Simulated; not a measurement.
Cell and atoms:

```
Hf Rh
1.0
     3.91422    0.00000    0.00000
     0.00000    3.91422    0.00000
     0.00000    0.00000    3.91422
Hf Rh
1 3
Direct
  0.00000 0.00000 0.00000
  0.50000 0.00000 0.50000
  0.00000 0.50000 0.50000
  0.50000 0.50000 0.00000
```

Question: Say what kind of structure these coordinates give.

Answer: Its composition is HfRh$_{3}$. The space group is Pm-3m (No. 221); the lattice is primitive cubic. The arrangement is known as Cu₃Au (L1₂) type. The cell has 4 atoms, namely 1 Hf, 3 Rh. Hf is linked to twelve Rh in a cuboctahedral arrangement at 2.77 Å. Rh is surrounded by eight Rh and four Hf in a cuboctahedral arrangement (2.77 Å to Rh, 2.77 Å to Hf). The bonds build a three-dimensional framework.

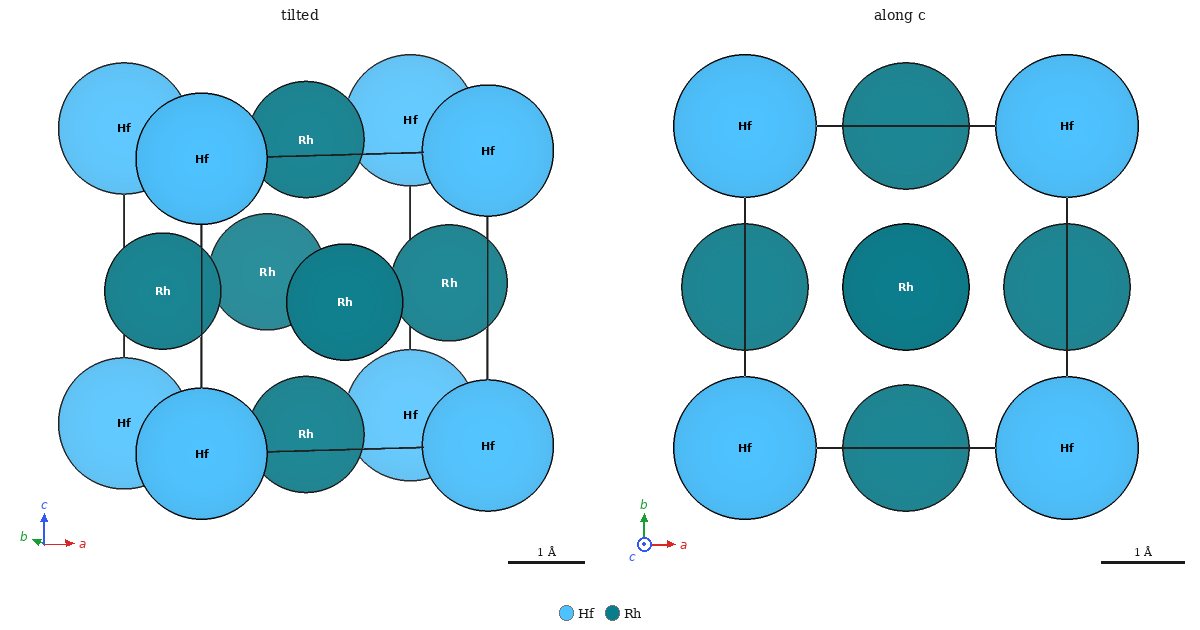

An orthographic spheres-only view of the structure, slightly off an axis and along the c axis. The parallelepiped is the conventional unit cell.

The model was built from a structure listed in the Materials Project. Earlier steps of the study may have refined or changed the cell and positions. The program was used for an electronic-structure calculation on it.

At this level of theory the cell isn't at rest (compressed, at 6 GPa), so its distances can differ from those at equilibrium, the more so the softer the solid.

Run time: the PBE single point behind this (4 atoms in its input) took 1.9 s on one thread of Arm Neoverse V2. The command was `dft run input.yaml --threads 1 --pin off --max-ram 2048MiB --backend cpu --events-out ev --progress --plain --runs-dir out`. The host was shared with other jobs. The program was a development build.
